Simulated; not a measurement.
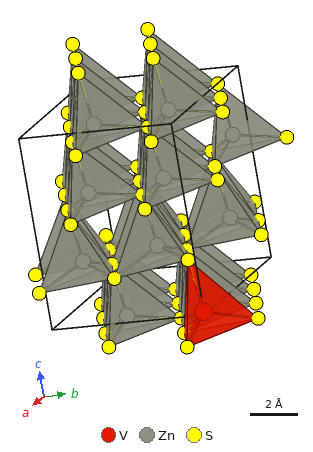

This is the input geometry for a relaxation of a defect cell of composition VZn$_{20}$S$_{21}$ (cell charge −1). The picture is a polyhedral view of the cell of the calculation, seen slightly off an axis.

Case: V on a Zn site (a), charge -1, atoms relaxed at the host's cell.

Computed with DFT PBE, scalar-relativistic, plane waves, PAW.

Settings: plane-wave cutoff 420 eV; k-point mesh 2 × 2 × 2; occupations gaussian; smearing width 0.01 eV; collinear spin; atoms relaxed in a fixed cell; force threshold 0.025 eV/Å; at most 45 steps.

```
CELL_PARAMETERS angstrom
9.61551 -3.33091 0.00000
7.69241 6.66182 0.00000
5.76931 1.11030 9.44929
ATOMIC_POSITIONS crystal
V 0.99485 0.99485 0.01546
Zn 0.28689 0.14188 0.99831
Zn 0.57291 0.28689 0.99831
Zn 0.14188 0.57291 0.99831
Zn 0.85702 0.42846 0.99778
Zn 0.42846 0.71675 0.99778
Zn 0.71675 0.85702 0.99778
Zn 0.77827 0.77827 0.66519
Zn 0.06464 0.92153 0.66493
Zn 0.34890 0.06464 0.66493
Zn 0.92153 0.34890 0.66493
Zn 0.63534 0.20733 0.66684
Zn 0.20733 0.49049 0.66684
Zn 0.49049 0.63534 0.66684
Zn 0.55593 0.55593 0.33222
Zn 0.83861 0.69375 0.33741
Zn 0.13023 0.83861 0.33741
Zn 0.69375 0.13023 0.33741
Zn 0.41367 0.98462 0.33199
Zn 0.98462 0.26972 0.33199
Zn 0.26972 0.41367 0.33199
S 0.91063 0.91063 0.26812
S 0.20334 0.05935 0.24855
S 0.48876 0.20334 0.24855
S 0.05935 0.48876 0.24855
S 0.77427 0.34590 0.24808
S 0.34590 0.63175 0.24808
S 0.63175 0.77427 0.24808
S 0.47256 0.47256 0.58233
S 0.75597 0.61395 0.58565
S 0.04443 0.75597 0.58565
S 0.61395 0.04443 0.58565
S 0.33025 0.90142 0.58157
S 0.90142 0.18676 0.58157
S 0.18676 0.33025 0.58157
S 0.69499 0.69499 0.91503
S 0.98228 0.84117 0.91326
S 0.26329 0.98228 0.91326
S 0.84117 0.26329 0.91326
S 0.55224 0.12326 0.91613
S 0.12326 0.40838 0.91613
S 0.40838 0.55224 0.91613
```

**Predict the outcome.**

After 2 accepted moves (3 points after the start) the energy has fallen by 36.7 meV per cell of the calculation. Largest force component: 0.24 eV/Å at the start, 0.013 eV/Å at the end. 1 step only repeated the SCF at the same geometry. The largest moves, 0.031 Å, are those of S37, S38 and S39. S39 goes roughly along [−3 3 1]. Largest moves by element: S 0.031 Å, Zn 0.030 Å, V 0.024 Å. The cell doesn't change. Some distances before and after: Zn2–S38 2.365 → 2.336 Å, Zn16–S22 2.355 → 2.332 Å, Zn10–S38 2.347 → 2.326 Å, V1–S37 2.390 → 2.407 Å. Cost: 110 s on 4 threads of Intel(R) Xeon(R) 6975P-C (Granite Rapids), with other jobs on the host, peak memory 4.3 GiB.

Step by step:

```
step  E − E(0), meV/atom  largest force component, eV/Å                         note
   0                0.00                         0.2437                             
   1               -0.66                         0.1285                             
   2               -0.87                         0.0127                             
   3               -0.87                         0.0127  same geometry, SCF repeated
```

Limits of the set-up: the cell is charged, on a uniform background, and energies carry no finite-size correction.
